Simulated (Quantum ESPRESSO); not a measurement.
# Relaxation of cell and atoms of TiO2 (part 2 of 2)

TiO2 (P4₂/mnm, 6 atoms in the cell); Kohn-Sham DFT of a periodic cell, PBE, PseudoDojo 0.4.1 SR PBE standard, no spin polarisation (Quantum ESPRESSO 7.5); cutoff 1142.88 eV, 6×6×9 k-mesh, fermi-dirac of 0.05 eV. The structure derives from a Materials Project entry.

Geometry of the input (Å; fractional positions):
```
4.5998  0.0000  0.0000
0.0000  4.5998  0.0000
0.0000  0.0000  2.9592
Ti 0.0000  0.0000  0.5000
Ti 0.5000  0.5000  0.0000
O  0.3043  0.3043  0.5000
O  0.1957  0.8043  0.0000
O  0.8043  0.1957  0.0000
O  0.6957  0.6957  0.5000
```

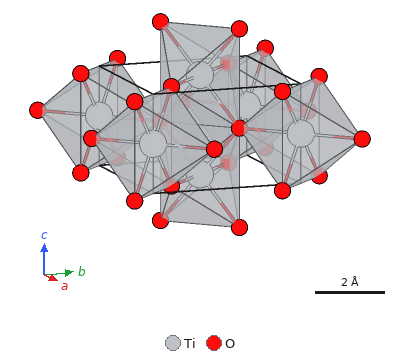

The structure as given in the input (polyhedral view of the cell of the calculation, seen slightly off an axis; polyhedra are completed across the faces of the cell).

**What the program printed, continued**
```
   -48.0533 -48.0495 -24.5311 -24.5242 -24.2914 -24.2877 -24.2543 -24.2510
    -8.2195  -7.9840  -7.7094  -7.6328   4.3576   4.5049   4.5584   4.8493
     5.1407   5.5215   6.0005   6.6503   6.7300   7.1799   7.4821   8.0915
    10.9070  11.5234  11.9101  12.0668  12.4605  12.5807  13.8043  13.8870
    15.1977

          k = 0.0000 0.3306 0.6900 (  5604 PWs)   bands (ev):

   -48.0434 -48.0421 -24.6209 -24.6187 -24.2644 -24.2614 -24.2514 -24.2485
    -8.1403  -8.0952  -7.5858  -7.5185   4.0518   4.1338   4.7559   4.9197
     5.4363   5.8370   6.0670   6.5257   7.0036   7.0045   7.3422   7.7353
    10.8977  11.1794  11.9755  12.0843  12.6166  12.6322  13.7342  13.8183
    15.5177

          k = 0.0000-0.4959 0.0000 (  5606 PWs)   bands (ev):

   -48.0808 -48.0808 -24.3549 -24.3549 -24.2983 -24.2983 -24.1905 -24.1905
    -8.5163  -8.5163  -7.5975  -7.5975   3.9841   3.9841   5.1523   5.1523
     5.6841   5.6841   5.8362   5.8362   7.2534   7.2534   8.1052   8.1052
    11.3443  11.3443  11.8175  11.8175  12.3684  12.3684  14.7729  14.7729
    15.0324

          k = 0.0000-0.4959 0.1725 (  5598 PWs)   bands (ev):

   -48.0762 -48.0762 -24.3437 -24.3437 -24.3013 -24.3013 -24.2354 -24.2354
    -8.4218  -8.4218  -7.6413  -7.6413   4.1395   4.1395   4.9082   4.9082
     5.6944   5.6944   6.1283   6.1283   6.8461   6.8461   8.1715   8.1715
    11.4631  11.4631  11.8511  11.8511  12.3457  12.3457  14.4983  14.4983
    15.0809

          k = 0.0000-0.4959 0.3450 (  5590 PWs)   bands (ev):

   -48.0646 -48.0646 -24.3900 -24.3900 -24.3108 -24.3108 -24.2701 -24.2701
    -8.2072  -8.2072  -7.7240  -7.7240   4.4802   4.4802   4.7400   4.7400
     5.3964   5.3964   6.1737   6.1737   6.8293   6.8293   8.0539   8.0539
    11.4497  11.4497  11.9651  11.9651  12.4007  12.4007  13.9927  13.9927
    15.2787

          k = 0.0000-0.4959 0.5175 (  5580 PWs)   bands (ev):

   -48.0514 -48.0514 -24.5302 -24.5302 -24.2773 -24.2773 -24.2626 -24.2626
    -8.1117  -8.1117  -7.6617  -7.6617   4.4045   4.4045   4.6729   4.6729
     5.3936   5.3936   6.2144   6.2144   7.0363   7.0363   7.8416   7.8416
    11.1082  11.1082  12.0704  12.0704  12.5470  12.5470  13.7156  13.7156
    15.5667

          k = 0.0000-0.4959 0.6900 (  5602 PWs)   bands (ev):

   -48.0427 -48.0427 -24.6221 -24.6221 -24.2577 -24.2577 -24.2530 -24.2530
    -8.1572  -8.1572  -7.5074  -7.5074   3.9613   3.9613   4.8731   4.8731
     5.6182   5.6182   6.3843   6.3843   6.9174   6.9174   7.8148   7.8148
    10.7935  10.7935  12.0448  12.0448  12.6620  12.6620  13.6885  13.6885
    15.7953

          k = 0.1653 0.1653 0.0000 (  5576 PWs)   bands (ev):

   -48.0864 -48.0752 -24.4034 -24.3692 -24.2826 -24.2473 -24.2017 -24.1792
    -9.0473  -8.1189  -7.5565  -7.4202   3.3378   3.8879   4.3985   5.0817
     5.1481   5.9331   6.3617   6.9621   7.5790   7.8831   8.0362   8.6571
    10.7723  11.3225  11.3412  11.6235  11.6981  13.1059  13.4729  15.1202
    15.3586

          k = 0.1653 0.1653 0.1725 (  5581 PWs)   bands (ev):

   -48.0815 -48.0709 -24.3902 -24.3582 -24.2849 -24.2504 -24.2450 -24.2288
    -8.9296  -8.0367  -7.6095  -7.4773   3.4923   4.0350   4.4301   4.9768
     5.0513   6.1092   6.5896   6.5906   7.1639   7.8648   7.9441   8.5270
    11.0008  11.2746  11.4590  11.7223  11.7610  13.0154  13.6176  14.8258
    15.1794

          k = 0.1653 0.1653 0.3450 (  5577 PWs)   bands (ev):

   -48.0690 -48.0603 -24.3905 -24.3710 -24.3555 -24.3216 -24.2610 -24.2401
    -8.6227  -7.8366  -7.7397  -7.6215   3.8896   4.3824   4.4545   4.8643
     5.2705   5.5686   6.2601   6.6349   6.9871   7.4647   7.6761   8.3960
    11.0524  11.3942  11.7215  11.9326  11.9990  12.7821  13.8574  14.4450
    14.8864

          k = 0.1653 0.1653 0.5175 (  5596 PWs)   bands (ev):

   -48.0542 -48.0486 -24.5295 -24.5179 -24.3118 -24.2883 -24.2535 -24.2384
    -8.2665  -7.8604  -7.7849  -7.6317   4.3496   4.5577   4.5605   4.6495
     5.3089   5.5978   5.8123   6.6725   6.7768   7.2827   7.3503   8.0929
    10.9568  11.6927  11.9644  12.0639  12.1434  12.6410  13.7840  14.4417
    14.7664

          k = 0.1653 0.1653 0.6900 (  5593 PWs)   bands (ev):

   -48.0437 -48.0418 -24.6195 -24.6130 -24.2740 -24.2623 -24.2502 -24.2465
    -8.1263  -7.8912  -7.7974  -7.5387   4.1416   4.6200   4.7185   4.7672
     5.0279   6.0307   6.1508   6.4370   6.5977   7.1137   7.4224   7.4722
    11.1173  11.7445  11.9218  12.0732  12.2216  12.7353  13.6857  14.4313
    14.7941

          k = 0.1653 0.3306 0.0000 (  5596 PWs)   bands (ev):

   -48.0840 -48.0775 -24.3970 -24.3551 -24.2981 -24.2551 -24.1970 -24.1840
    -8.8304  -8.2549  -7.6230  -7.4822   3.5014   4.0342   4.8865   5.0860
     5.1528   5.8284   6.2415   6.9991   7.0846   7.6355   7.7594   8.3481
    10.9371  11.3829  11.4612  11.8217  12.0088  12.8319  13.9726  15.0309
    15.2810

          k = 0.1653 0.3306 0.1725 (  5585 PWs)   bands (ev):

   -48.0793 -48.0731 -24.3844 -24.3439 -24.3014 -24.2573 -24.2422 -24.2307
    -8.7222  -8.1658  -7.6710  -7.5347   3.6479   4.1934   4.6485   4.9161
     5.3231   6.0871   6.3204   6.5581   6.9957   7.4359   7.8193   8.2635
    11.1369  11.4384  11.5190  11.8760  12.0232  12.7484  14.0440  14.6908
    15.0929

          k = 0.1653 0.3306 0.3450 (  5589 PWs)   bands (ev):

   -48.0671 -48.0621 -24.3911 -24.3796 -24.3462 -24.3101 -24.2702 -24.2443
    -8.4496  -7.9655  -7.7661  -7.6617   4.0144   4.4480   4.5583   4.7432
     5.4472   5.7628   6.0479   6.5015   6.8811   7.3506   7.6831   8.1732
    11.2179  11.5057  11.6957  12.0094  12.1728  12.5736  13.9297  14.3789
    14.9044

          k = 0.1653 0.3306 0.5175 (  5590 PWs)   bands (ev):

   -48.0530 -48.0497 -24.5303 -24.5221 -24.3069 -24.2771 -24.2627 -24.2413
    -8.1905  -7.9577  -7.7551  -7.6404   4.3036   4.4071   4.5014   4.8290
     5.0747   5.6950   6.1381   6.5383   6.8249   7.1929   7.5621   8.1189
    10.9421  11.6016  11.8336  12.0677  12.2911  12.5935  13.6738  14.2433
    15.0576

          k = 0.1653 0.3306 0.6900 (  5598 PWs)   bands (ev):

   -48.0433 -48.0422 -24.6214 -24.6156 -24.2714 -24.2567 -24.2540 -24.2471
    -8.1627  -8.0104  -7.6667  -7.4981   3.9697   4.2583   4.7305   4.9086
     5.0393   5.9637   6.1805   6.3857   6.9275   7.3154   7.4492   7.8438
    10.8658  11.3394  11.9820  12.0677  12.3163  12.7224  13.6283  14.1641
    15.2135

          k = 0.1653-0.4959 0.0000 (  5586 PWs)   bands (ev):

   -48.0808 -48.0808 -24.3756 -24.3756 -24.2778 -24.2778 -24.1904 -24.1904
    -8.5321  -8.5321  -7.5749  -7.5749   3.8108   3.8108   5.1205   5.1205
     5.5697   5.5697   6.3417   6.3417   7.3292   7.3292   7.9289   7.9289
    11.2224  11.2224  11.6992  11.6992  12.4403  12.4403  14.6900  14.6900
    15.1182

          k = 0.1653-0.4959 0.1725 (  5598 PWs)   bands (ev):

   -48.0762 -48.0762 -24.3644 -24.3644 -24.2805 -24.2805 -24.2356 -24.2356
    -8.4358  -8.4358  -7.6212  -7.6212   3.9600   3.9600   4.8279   4.8279
     5.8059   5.8059   6.4759   6.4759   6.9083   6.9083   7.9825   7.9825
    11.3750  11.3750  11.7340  11.7340  12.3837  12.3837  14.5516  14.5516
    15.0706

          k = 0.1653-0.4959 0.3450 (  5604 PWs)   bands (ev):

   -48.0646 -48.0646 -24.3879 -24.3879 -24.3257 -24.3257 -24.2577 -24.2577
    -8.2090  -8.2090  -7.7180  -7.7180   4.3176   4.3176   4.5636   4.5636
     5.6614   5.6614   6.3878   6.3878   6.8962   6.8962   7.9089   7.9089
    11.4733  11.4733  11.8401  11.8401  12.3447  12.3447  14.1539  14.1539
    15.2043

          k = 0.1653-0.4959 0.5175 (  5594 PWs)   bands (ev):

   -48.0514 -48.0514 -24.5276 -24.5276 -24.2922 -24.2922 -24.2508 -24.2508
    -8.0813  -8.0813  -7.6906  -7.6906   4.3079   4.3079   4.6293   4.6293
     5.3867   5.3867   6.4014   6.4014   7.0287   7.0287   7.8720   7.8720
    11.1931  11.1931  11.9916  11.9916  12.4459  12.4459  13.8847  13.8847
    15.4478

          k = 0.1653-0.4959 0.6900 (  5602 PWs)   bands (ev):

   -48.0427 -48.0427 -24.6197 -24.6197 -24.2642 -24.2642 -24.2494 -24.2494
    -8.1204  -8.1204  -7.5447  -7.5447   3.9876   3.9876   4.8104   4.8104
     5.5040   5.5040   6.2924   6.2924   7.1470   7.1470   7.8855   7.8855
    10.9061  10.9061  12.0376  12.0376  12.5490  12.5490  13.8178  13.8178
    15.6434

          k = 0.3306 0.3306 0.0000 (  5586 PWs)   bands (ev):

   -48.0826 -48.0789 -24.4088 -24.3778 -24.2761 -24.2439 -24.1942 -24.1867
    -8.7214  -8.3881  -7.5975  -7.4810   3.3884   3.8292   5.0495   5.1116
     5.2429   6.0268   6.5399   7.0783   7.2609   7.3502   7.6253   8.1537
    10.7541  11.2243  11.3511  11.7029  12.2959  12.7524  14.1760  15.0055
    15.1165

          k = 0.3306 0.3306 0.1725 (  5588 PWs)   bands (ev):

   -48.0780 -48.0744 -24.3954 -24.3665 -24.2795 -24.2430 -24.2418 -24.2350
    -8.6159  -8.2951  -7.6443  -7.5357   3.5328   3.9793   4.6640   4.8377
     5.6510   6.3751   6.5885   6.6917   7.0715   7.4677   7.4776   7.9542
    10.9650  11.4027  11.4033  11.7510  12.2313  12.6471  14.2565  14.7341
    15.1946

          k = 0.3306 0.3306 0.3450 (  5592 PWs)   bands (ev):

   -48.0660 -48.0631 -24.3862 -24.3766 -24.3600 -24.3262 -24.2566 -24.2375
    -8.3491  -8.0736  -7.7423  -7.6742   3.9023   4.3500   4.3672   4.5308
     5.7670   6.1152   6.2722   6.7290   7.0040   7.3324   7.4631   7.8851
    11.3650  11.3654  11.6826  11.8996  12.1415  12.4149  14.1271  14.5999
    14.8819

          k = 0.3306 0.3306 0.5175 (  5593 PWs)   bands (ev):

   -48.0523 -48.0504 -24.5268 -24.5200 -24.3151 -24.2934 -24.2500 -24.2369
    -8.1108  -7.9107  -7.8317  -7.6866   4.2529   4.2986   4.3140   4.6517
     5.2441   5.7151   6.4393   6.5177   6.9264   7.3086   7.6430   8.0916
    11.1087  11.7256  11.8519  11.8798  12.0484  12.4529  13.8637  14.6603
    14.7563

          k = 0.3306 0.3306 0.6900 (  5596 PWs)   bands (ev):

   -48.0430 -48.0424 -24.6188 -24.6131 -24.2756 -24.2647 -24.2494 -24.2465
    -8.1258  -7.9345  -7.7389  -7.5351   3.9467   4.3700   4.5052   4.6841
     5.0943   5.7952   6.1526   6.2464   7.2444   7.4994   7.7253   8.0472
    10.9240  11.5333  11.9511  12.0036  12.0858  12.5758  13.7820  14.6205
    14.7833

          k = 0.3306-0.4959 0.0000 (  5596 PWs)   bands (ev):

   -48.0807 -48.0807 -24.4015 -24.4015 -24.2521 -24.2521 -24.1904 -24.1904
    -8.5619  -8.5619  -7.5315  -7.5315   3.5194   3.5194   5.0612   5.0612
     5.7909   5.7909   6.8000   6.8000   7.4824   7.4824   7.6850   7.6850
    10.9229  10.9229  11.4694  11.4694  12.5658  12.5658  14.5534  14.5534
    15.2770

          k = 0.3306-0.4959 0.1725 (  5584 PWs)   bands (ev):

   -48.0762 -48.0762 -24.3887 -24.3887 -24.2555 -24.2555 -24.2367 -24.2367
    -8.4620  -8.4620  -7.5827  -7.5827   3.6636   3.6636   4.7388   4.7388
     6.1407   6.1407   6.9460   6.9460   7.0520   7.0520   7.6160   7.6160
    11.1295  11.1295  11.5253  11.5253  12.4626  12.4626  14.5819  14.5819
    15.1233

          k = 0.3306-0.4959 0.3450 (  5596 PWs)   bands (ev):

   -48.0646 -48.0646 -24.3815 -24.3815 -24.3482 -24.3482 -24.2422 -24.2422
    -8.2127  -8.2127  -7.7060  -7.7060   4.0268   4.0268   4.4035   4.4035
     6.0880   6.0880   6.6920   6.6920   7.1200   7.1200   7.5488   7.5488
    11.4855  11.4855  11.6359  11.6359  12.2361  12.2361  14.4693  14.4693
    15.0298

          k = 0.3306-0.4959 0.5175 (  5600 PWs)   bands (ev):

   -48.0514 -48.0514 -24.5221 -24.5221 -24.3095 -24.3095 -24.2399 -24.2399
    -7.9997  -7.9997  -7.7693  -7.7693   4.2110   4.2110   4.4212   4.4212
     5.5154   5.5154   6.5425   6.5425   7.1813   7.1813   7.8785   7.8785
    11.4410  11.4410  11.8520  11.8520  12.1755  12.1755  14.2726  14.2726
    15.1351

          k = 0.3306-0.4959 0.6900 (  5590 PWs)   bands (ev):

   -48.0427 -48.0427 -24.6147 -24.6147 -24.2727 -24.2727 -24.2471 -24.2471
    -8.0270  -8.0270  -7.6392  -7.6392   4.0847   4.0847   4.5868   4.5868
     5.3902   5.3902   6.1973   6.1973   7.4524   7.4524   8.0333   8.0333
    11.1993  11.1993  12.0256  12.0256  12.2492  12.2492  14.1797  14.1797
    15.2386

          k =-0.4959-0.4959 0.0000 (  5612 PWs)   bands (ev):

   -48.0807 -48.0807 -24.4116 -24.4116 -24.2422 -24.2422 -24.1904 -24.1904
    -8.5760  -8.5760  -7.5106  -7.5106   3.3938   3.3938   5.0334   5.0334
     6.0420   6.0420   6.7046   6.7046   7.5605   7.5605   7.7686   7.7686
    10.7333  10.7333  11.3563  11.3563  12.6197  12.6197  14.4991  14.4991
    15.3512

          k =-0.4959-0.4959 0.1725 (  5572 PWs)   bands (ev):

   -48.0762 -48.0762 -24.3980 -24.3980 -24.2429 -24.2429 -24.2402 -24.2402
    -8.4744  -8.4744  -7.5641  -7.5641   3.5376   3.5376   4.7063   4.7063
     6.5071   6.5071   6.7902   6.7902   7.1465   7.1465   7.6004   7.6004
    10.9652  10.9652  11.4367  11.4367  12.4978  12.4978  14.5719  14.5719
    15.1758

          k =-0.4959-0.4959 0.3450 (  5576 PWs)   bands (ev):

   -48.0646 -48.0646 -24.3738 -24.3738 -24.3622 -24.3622 -24.2362 -24.2362
    -8.2145  -8.2145  -7.7000  -7.7000   3.9047   3.9047   4.3488   4.3488
     6.3036   6.3036   7.0032   7.0032   7.0249   7.0249   7.3769   7.3769
    11.3998  11.3998  11.6370  11.6370  12.1697  12.1697  14.6817  14.6817
    14.8781

          k =-0.4959-0.4959 0.5175 (  5588 PWs)   bands (ev):

   -48.0513 -48.0513 -24.5192 -24.5192 -24.3167 -24.3167 -24.2362 -24.2362
    -7.9127  -7.9127  -7.8547  -7.8547   4.2162   4.2162   4.2766   4.2766
     5.5939   5.5939   6.5463   6.5463   7.3336   7.3336   7.8448   7.8448
    11.7529  11.7529  11.7880  11.7880  11.8568  11.8568  14.6860  14.6860
    14.7503

          k =-0.4959-0.4959 0.6900 (  5624 PWs)   bands (ev):

   -48.0427 -48.0427 -24.6121 -24.6121 -24.2764 -24.2764 -24.2465 -24.2465
    -7.9558  -7.9558  -7.7110  -7.7110   4.2354   4.2354   4.3552   4.3552
     5.3725   5.3725   6.1601   6.1601   7.5703   7.5703   8.1116   8.1116
    11.4444  11.4444  11.9971  11.9971  12.0230  12.0230  14.6210  14.6210
    14.7756

     the Fermi energy is     9.7372 ev

!    total energy              =    -370.42274569 Ry
     estimated scf accuracy    <          5.3E-12 Ry
     smearing contrib. (-TS)   =      -0.00000000 Ry
     internal energy E=F+TS    =    -370.42274569 Ry

     The total energy is F=E-TS. E is the sum of the following terms:
     one-electron contribution =    -126.37381184 Ry
     hartree contribution      =      86.44583229 Ry
     xc contribution           =     -68.25354548 Ry
     ewald contribution        =    -262.24122066 Ry

     convergence has been achieved in  17 iterations

     Forces acting on atoms (cartesian axes, Ry/au):

     atom    1 type  1   force =     0.00000000    0.00000000    0.00000000
     atom    2 type  1   force =     0.00000000    0.00000000   -0.00000000
     atom    3 type  2   force =     0.00004224    0.00004224   -0.00000000
     atom    4 type  2   force =    -0.00004224    0.00004224   -0.00000000
     atom    5 type  2   force =     0.00004224   -0.00004224   -0.00000000
     atom    6 type  2   force =    -0.00004224   -0.00004224   -0.00000000

     Total force =     0.000119     Total SCF correction =     0.000000

     Computing stress (Cartesian axis) and pressure

          total   stress  (Ry/bohr**3)                   (kbar)     P=        0.18
   0.00000092   0.00000000   0.00000000            0.14        0.00        0.00
   0.00000000   0.00000092   0.00000000            0.00        0.14        0.00
   0.00000000   0.00000000   0.00000181            0.00        0.00        0.27

=------------------------------------------------------------------------------=
   JOB DONE.
=------------------------------------------------------------------------------=
```

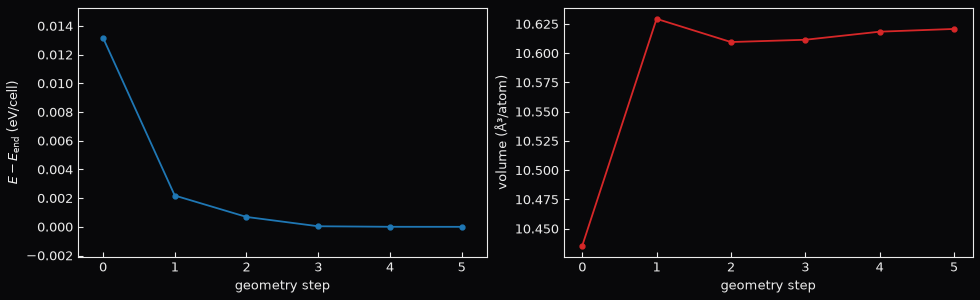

Progress of the relaxation, step by step (steps are counted from 0).

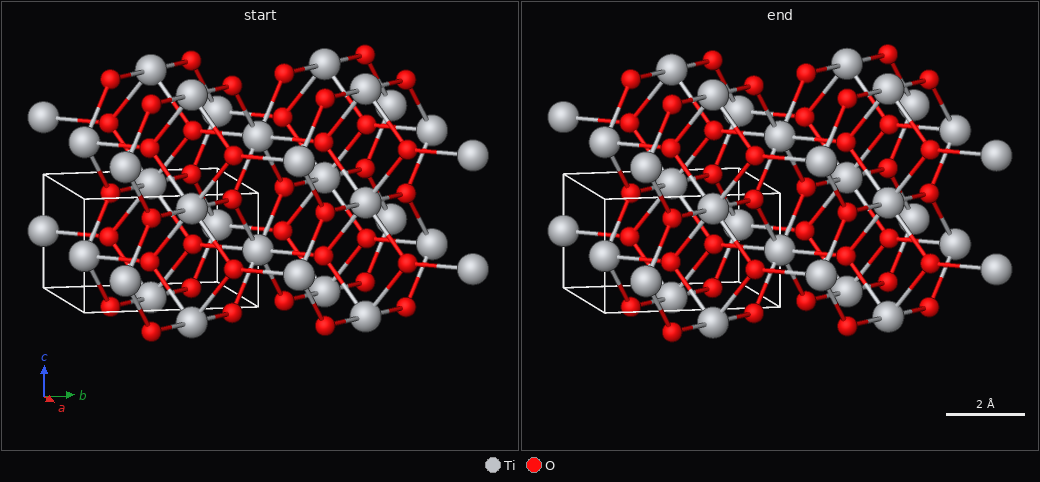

Before (left) and after (right) the relaxation, at one scale (ball-and-stick view of the cell of the calculation, repeated 2 × 2 × 2, seen slightly off an axis). The largest moves relative to the cell, 0.005 Å, are those of O3, O4, O5 and O6. Ti stays in place. Cell: a = b 4.600 → 4.638 Å (+0.8 %), c 2.959 → 2.963 Å (+0.1 %). Volume +1.8 %. Among the contacts that change: Ti1–O3 1.980 → 2.001 Å, Ti1–O4 1.952 → 1.957 Å. The space group stays P4_2/mnm (No. 136). After 5 geometry steps the energy has fallen by 13.2 meV per cell of the calculation. Largest force component: 0.019 eV/Å at the start, 0.0015 eV/Å at the end. (Atoms are counted from 1 in the order of the input.)

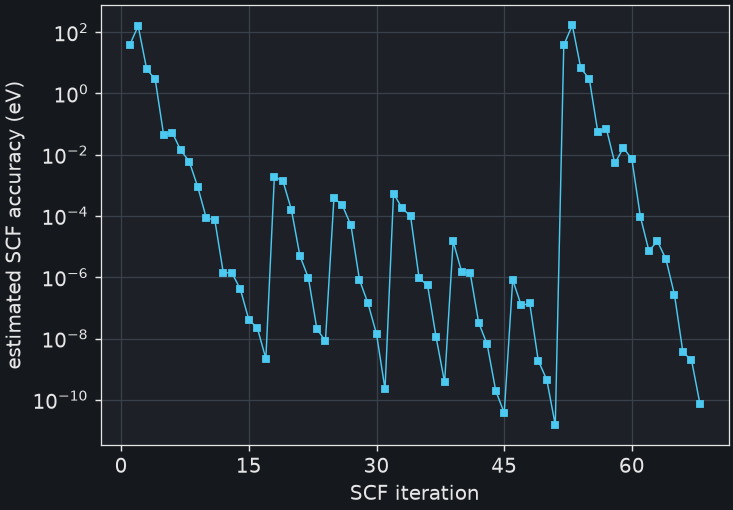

Convergence of the self-consistent field: estimated SCF accuracy against the iteration. The field takes 68 iterations in all.

**Summary**

```csv
quantity,value
outcome,converged
space group (tolerance 0.01 Å),P4₂/mnm (136)
electrons treated,48
free energy,−5039.8582 eV
Fermi energy,9.737 eV
gap on the k-point mesh,1.88 eV
pressure,0.02 GPa
final volume,63.72 Å³
largest force (length of the vector) at the end,0.002 eV/Å
final cell,"a = 4.638 Å, b = 4.638 Å, c = 2.963 Å, α = 90.00°, β = 90.00°, γ = 90.00°"
hardware,"1 thread of Arm Neoverse V1, 24 GiB of memory available, shared host"
wall time,19 min
peak memory,0.2 GiB
```
